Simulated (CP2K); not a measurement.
# Energy of PbO2 along an even scaling of the cell

System: PbO2 (Fm-3m, 3 atoms in the cell).
Method: Kohn-Sham DFT of a periodic cell, PBEsol, GTH-PBE with UZH-TZVP basis, no spin polarisation (CP2K 2026.2).

The 6 runs differ only in the geometry, by an even scaling of the cell at fixed fractional positions. The structure derives from a Materials Project entry.

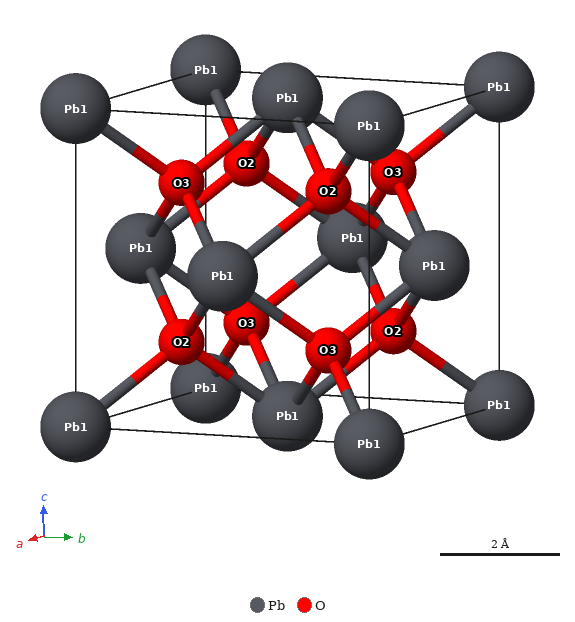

Figure 1. The structure of run 4 (ball-and-stick view of the cell 4 times as large as that of the calculation, set on its symmetry axes, seen slightly off an axis; atoms are numbered from 1 in the order of the input). An atom can appear more than once, as a periodic image.

**Input of run 4**
```
&GLOBAL
  PROJECT pbo2_eos
  RUN_TYPE ENERGY_FORCE
  PRINT_LEVEL LOW
&END GLOBAL
&FORCE_EVAL
  METHOD QS
  STRESS_TENSOR ANALYTICAL
  &DFT
    BASIS_SET_FILE_NAME BASIS_MOLOPT_UZH
    POTENTIAL_FILE_NAME POTENTIAL_UZH
    WFN_RESTART_FILE_NAME previous-RESTART.kp
    &MGRID
      CUTOFF 600
      REL_CUTOFF 60
      NGRIDS 4
    &END MGRID
    &QS
      METHOD GPW
      EPS_DEFAULT 1.0E-10
    &END QS
    &KPOINTS
      SCHEME MONKHORST-PACK 9 9 9
      GAMMA_CENTERED T
      SYMMETRY T
      SYMMETRY_BACKEND SPGLIB
    &END KPOINTS
    &SCF
      SCF_GUESS RESTART
      EPS_SCF 1.0E-6
      MAX_SCF 100
      ADDED_MOS 12
      CHOLESKY OFF
      EPS_EIGVAL 1.0E-7
      &DIAGONALIZATION ON
        ALGORITHM STANDARD
      &END DIAGONALIZATION
      &MIXING ON
        METHOD BROYDEN_MIXING
        ALPHA 0.4
        BETA 1.5
        NBUFFER 8
      &END MIXING
      &SMEAR ON
        METHOD FERMI_DIRAC
        ELECTRONIC_TEMPERATURE 580.23
      &END SMEAR
    &END SCF
    &XC
      &XC_FUNCTIONAL
        &GGA_X_PBE_SOL
        &END GGA_X_PBE_SOL
        &GGA_C_PBE_SOL
        &END GGA_C_PBE_SOL
      &END XC_FUNCTIONAL
    &END XC
    &PRINT
      &KPOINTS ON
      &END KPOINTS
      &MULLIKEN ON
      &END MULLIKEN
      &MO ON
        ENERGIES T
        OCCUPATION_NUMBERS T
        &EACH
          QS_SCF 0
        &END EACH
        ADD_LAST NUMERIC
      &END MO
    &END PRINT
  &END DFT
  &SUBSYS
    &CELL
      ABC 3.8465003881 3.8465003880 3.8465003880
      ALPHA_BETA_GAMMA 60.0000000008 60.0000000004 60.0000000002
      PERIODIC XYZ
    &END CELL
    &COORD
      SCALED
      Pb  0.0000000000 0.0000000000 0.0000000000
      O   0.7500000000 0.7500000000 0.7500000000
      O   0.2500000000 0.2500000000 0.2500000000
    &END COORD
    &KIND Pb
      BASIS_SET TZVP-MOLOPT-PBE-GTH-q4
      POTENTIAL GTH-PBE-q4
    &END KIND
    &KIND O
      BASIS_SET TZVP-MOLOPT-PBE-GTH-q6
      POTENTIAL GTH-PBE-q6
    &END KIND
    &PRINT
      &ATOMIC_COORDINATES ON
      &END ATOMIC_COORDINATES
      &CELL ON
      &END CELL
    &END PRINT
  &END SUBSYS
  &PRINT
    &FORCES ON
    &END FORCES
    &STRESS_TENSOR ON
    &END STRESS_TENSOR
  &END PRINT
&END FORCE_EVAL
```

Command:
```bash
OMP_NUM_THREADS=1 cp2k.psmp -i pbo2_eos.inp -o pbo2_eos.out
```

Lattice vectors (Å) and fractional positions of run 4:
```
   3.846500    0.000000    0.000000
   1.923250    3.331167    0.000000
   1.923250    1.110389    3.140654
Pb  0.000000  0.000000  0.000000
O   0.750000  0.750000  0.750000
O   0.250000  0.250000  0.250000
```

Run 5 has the same physical settings and fractional positions; its lattice vectors (Å) are:
```
   3.871478    0.000000    0.000000
   1.935739    3.352799    0.000000
   1.935739    1.117600    3.161049
```

**Results, with one run withheld**

```csv
run,volume per atom (Å³),"free energy per atom, from the lowest run given (meV)",pressure (GPa)
1,12.362,32.99,12.17
2,12.625,16.25,8.30
3,12.888,5.55,4.80
4,13.414,0.00,−1.19
5,13.677,?,?
6,13.940,12.06,−5.97
```

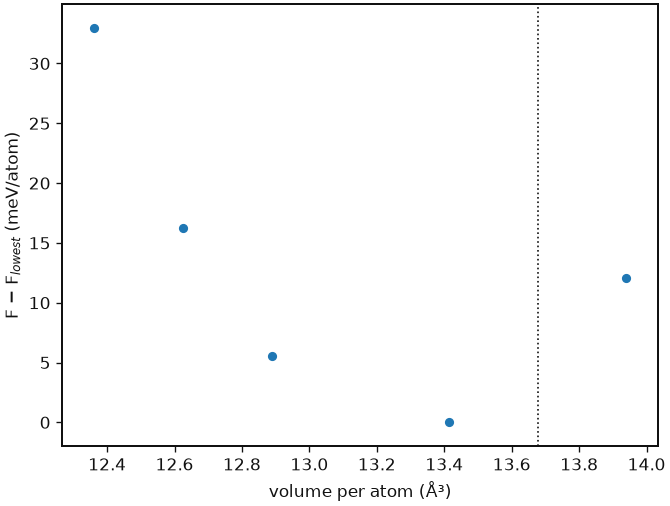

Figure 2. Free energy per atom of the runs given; the dotted line marks run 5.

What should run 5 give?

A cubic polynomial in V^(−2/3) (the Birch–Murnaghan form), fitted to the 5 runs given, misses them by at most 0.01 meV per atom. With x = V^(−2/3) − 0.18063 Å⁻², it reads F = 2.1718 + 2087.6 x + 4.207e+05 x² + 5.0613e+05 x³ (meV per atom). At run 5 it gives 4.05 meV per atom, and the run itself gives 4.07. The slope of the fit gives a pressure −dF/dV of −3.72 GPa there, and the run prints −3.72 GPa. The fit has its minimum at 13.300 Å³ per atom, where V d²F/dV² gives 142 GPa: the bulk modulus at this level, since symmetry fixes the shape and the positions.

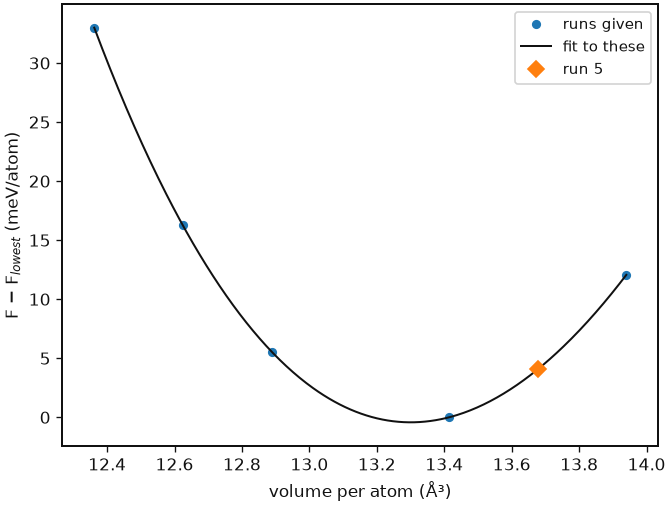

Figure 3. The fit and the withheld run.

**Some lines of the output (run 5)**
```
[...]
 CELL| Volume [angstrom^3]:                                            41.031322
 CELL_REF| Volume [angstrom^3]:                                        41.031322
                        Smear method:                                FERMI_DIRAC
  Step     Update method      Time    Convergence         Total energy    Change
  Fermi energy:                                                 0.14762613878897
  Total energy:                                               -35.43888750890162
  Total energy (extrapolated to T->0):                        -35.43876271414750
 MO| E(Fermi):            0.147626 a.u.          4.017112 eV
```

Notes: Spin–orbit coupling is left out, which matters for Pb.

Time and hardware: 6 timed runs behind this (PBEsol single point; inputs of 3 atoms) needed 26 to 35 s of wall time each (median 29 s), on one thread of Arm Neoverse V1. The hosts were shared with other jobs.
